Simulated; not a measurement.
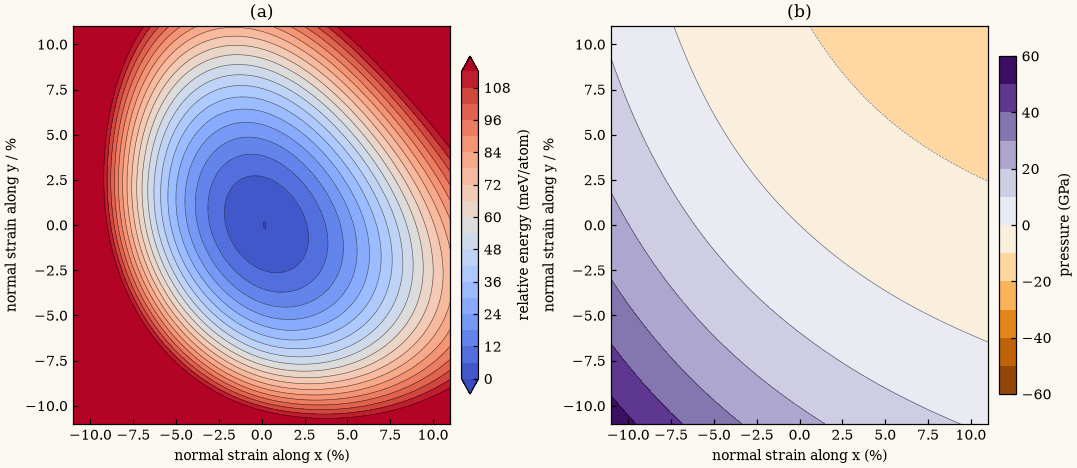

Cu (Cmcm, No. 63; 2 atoms in the cell). 
- The energy is mapped over two homogeneous strains (x along [1 0 0], y along [0 1 0], z along [0 0 1] of the conventional cell).
- First axis: normal strain along x. Second axis: normal strain along y.
- Nothing is relaxed (fractional coordinates fixed).
- The scan uses a 5 × 5 grid.
- Energies are in meV/atom, from the lowest grid point.
- Theory: DFT PBE, scalar-relativistic, plane waves, PAW. Settings: cutoff 520 eV, k-mesh 18×18×18, gaussian smearing 0.15 eV, no spin polarisation.

Panel (a) is the energy; panel (b) is the computed pressure, in GPa.

The picture shows filled contours, one colour for all values above the top of the scale. Between grid points the surface is interpolated.

How does the pressure vary over the map, and what is it at the lowest grid point?

It runs from −14 GPa at normal strain along x = 11.0 %, normal strain along y = 11.0 % to 56 GPa at normal strain along x = −11.0 %, normal strain along y = −11.0 %. At the lowest grid point, normal strain along x = 0.0 %, normal strain along y = 0.0 %, it is 0 GPa.

```
normal strain along y ↓, normal strain along x →  −11.0  −5.5  0.0  5.5  11.0
                                            11.0      8    −3  −10  −13   −14
                                             5.5     14     1   −6  −10   −12
                                             0.0     23     9    0   −5    −8
                                            −5.5     37    20    9    3    −1
                                           −11.0     56    36   23   14     9
```

PAW datasets: the set soft_1.

The run behind this (2 atoms in its input) took 9.2 min of wall time on 2 threads of Arm Neoverse V1. Command: `dft run input.yaml --threads 2 --pin off --max-ram 4096MiB --backend cpu --events-out ev --progress --plain --runs-dir out`. The host was shared with other jobs. The program was a development build.
